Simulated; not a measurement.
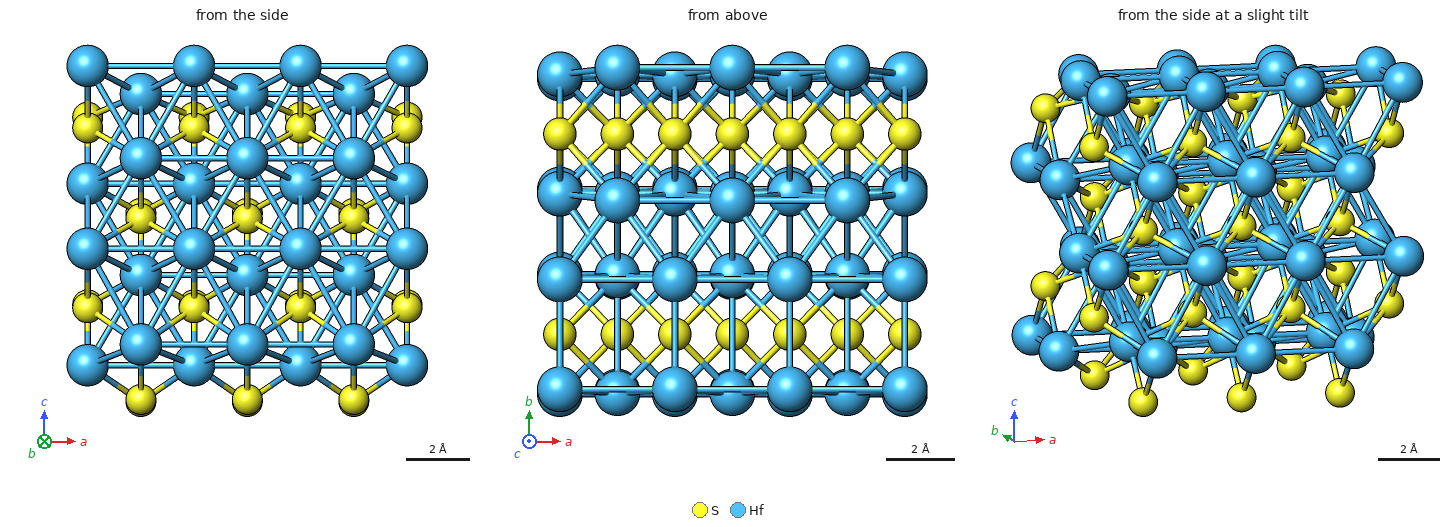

A ball-and-stick picture of a periodic slab, seen from the side, from above and from the side at a slight tilt. The surface normal points up in side views; the vacuum is left out. 3×1 cells are drawn in the plane, with atoms at the edges repeated.

The cell holds 16 Hf, 8 S. The slab was cut from bulk Hf2S (P6_3/mmc).

Name the terminations.

The top face ends in Hf, the bottom face in S. The faces differ, so the slab can carry a dipole.

Estimate the thickness.

About 11 Å from the lowest to the highest atom.

How are the atomic planes stacked?

Twelve planes: Hf / Hf / S / Hf / Hf / S / Hf / Hf / S / Hf / Hf / S.

Which (hkl) is this?

(1 0 0).

Method: DFT PBE, scalar-relativistic, plane waves, PAW; wavefunction cutoff 420 eV, k-point mesh 10×3×1, Gaussian smearing of 0.1 eV, no spin polarisation.

Estimate the work function for the two faces.

3.77 eV at the top and 4.75 eV at the bottom.

It goes back to a structure listed in the Materials Project, from which, or from its relaxed cell, a slab was cut. The atoms were relaxed in a fixed cell with DFT PBE, scalar-relativistic, plane waves, PAW.

Run time: the PBE relaxation behind this (24 atoms in its input) took 42 min (wall time) on 2 threads of Intel Xeon at 2.7 GHz, with a peak memory of 4 GiB. Command: `dft run input.yaml --threads 2 --pin off --max-ram 5120MiB --backend cpu --events-out ev --progress --plain --runs-dir out`. The host was shared, so the time is rough. The program was a development build.
